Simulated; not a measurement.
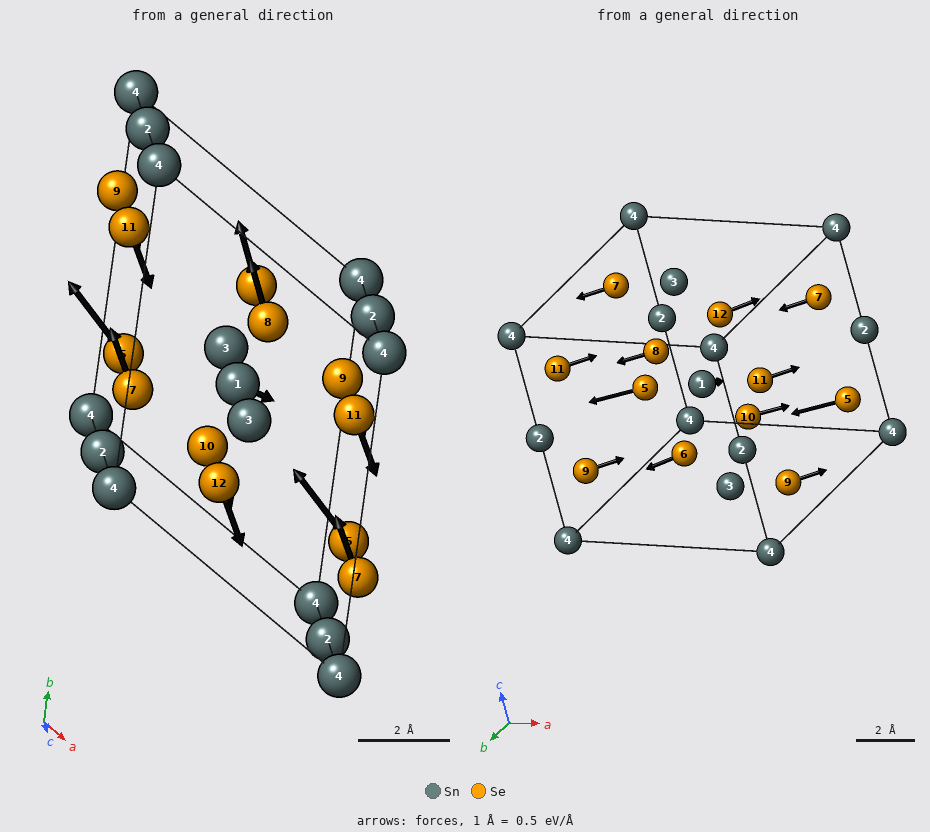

Shown here is a spheres-only view of the crystal, taken from two general directions. The simulation cell is outlined; an atom on or near a face, edge or corner is repeated at each equivalent position. The arrows are the computed forces on the atoms.

System: SnSe2. Calculation details: unnamed code, DFT PBEsol, scalar-relativistic, plane waves, PAW; an energy cutoff of 420 eV, k-point mesh 6×6×6, Gaussian smearing of 0.05 eV, no spin polarisation.

> Would an optimiser stop at this geometry?

No. The atoms still feel forces of up to about 0.82 eV/Å, far above a usual threshold of 0.01 to 0.03 eV/Å.

> Identify the atom with the maximum force.

Se5, about 0.82 eV/Å.

The structure comes from a structure as deposited in the Crystallography Open Database. The cell was then strained or its atoms displaced on purpose. A calculation with the program used it as input.

Cost: the PBEsol single point behind this (12 atoms in its input) took 4.1 min of wall time on 2 threads of Arm Neoverse V2, with a peak memory of 2.4 GiB. The host was shared, and the program was a development build.
